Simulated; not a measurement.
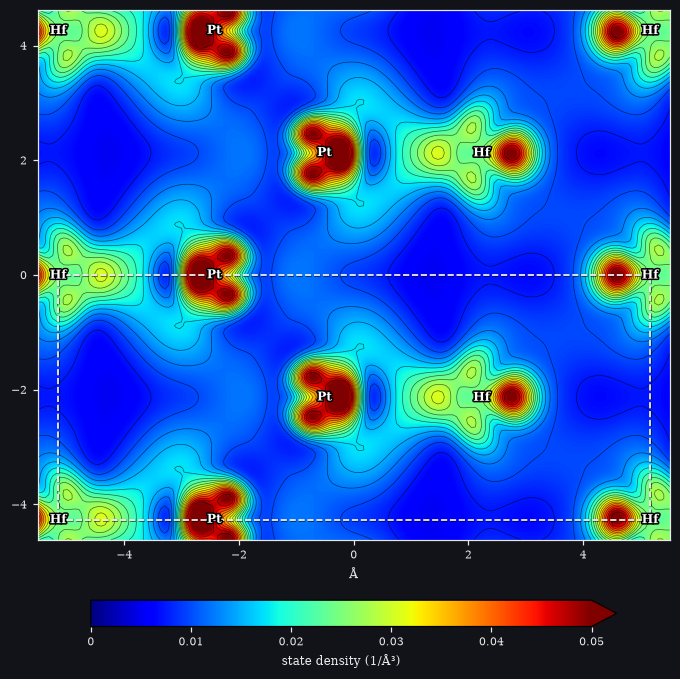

*HfPt. Density of the Kohn–Sham states from −0.25 to +0.25 eV about the Fermi level (the states at the Fermi level), scaled to one electron a cell: a map on the (100) plane of the conventional cell.*

Space group Cmcm; the calculation finds a residual pressure of about 5 GPa at this fixed cell. Spin-orbit coupling, left out here, splits and shifts the levels of such heavy elements, by tenths of an eV up to several eV. The cell comes from a database of computed structures, not from a measurement.

Computed with DFT PBE, scalar-relativistic, plane waves, PAW.

In a PAW calculation such maps are meaningful between the atoms, not at the nuclei.

> Describe these states.

Löwdin projections on the PAW files' atomic orbitals give Hf 5d (75 %) and Pt 5d (15 %).
In space (atomic cells sized by Bader volumes) the density divides as Pt about 60 % and Hf about 40 %. The two measures disagree here: the projection uses a minimal set of atomic orbitals, while the spatial cells share out diffuse density by volume.

Timing: of two timed runs behind this (inputs of 4 atoms), the shorter took 99 s of wall time and the longer 2.2 min, on one thread of Arm Neoverse N1. Launch command: `dft run input.yaml --threads 1 --pin off --max-ram 2560MiB --backend cpu --events-out ev --progress --plain --runs-dir out`. The hosts were shared, and the program was a development build.
